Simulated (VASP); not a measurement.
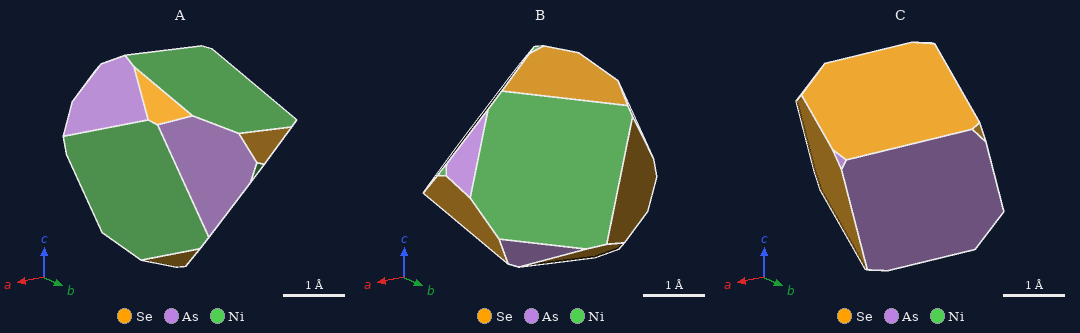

Computed Voronoi cells of the 3 sites of this structure, drawn to one scale and in one orientation; each face has the colour of the neighbour behind it.

NiAsSe, space group P2_13 (No. 198), a = 5.847 Å, b = 5.847 Å, c = 5.847 Å, α = 90.00°, β = 90.00°, γ = 90.00°

```tsv
site	Wyckoff	x	y	z
Se	4a	0.6211	0.8789	0.1211
As	4a	0.3792	0.1208	0.8792
Ni	4a	0.9999	0.5001	0.4999
```

Source: an entry of the Crystallography Open Database, as set up for an electronic-structure calculation.

### Which cell belongs to which site?

A is Se (16 faces above 1 % of the solid angle, 17.8 Å³, facing Ni 50 %, As 44 %, Se 6 %); B is As (16 faces above 1 % of the solid angle, 17.8 Å³, facing Ni 50 %, Se 44 %, As 6 %); C is Ni (6 faces above 1 % of the solid angle, 14.5 Å³, facing As 50 %, Se 50 %).

The PBE single point behind this (12 atoms in its input) needed 5.3 min on one MPI rank of Intel Xeon Platinum 8488C (Sapphire Rapids). Launch command: `mpirun -np 1 vasp_std > vasp.out`. The host was shared with other jobs.
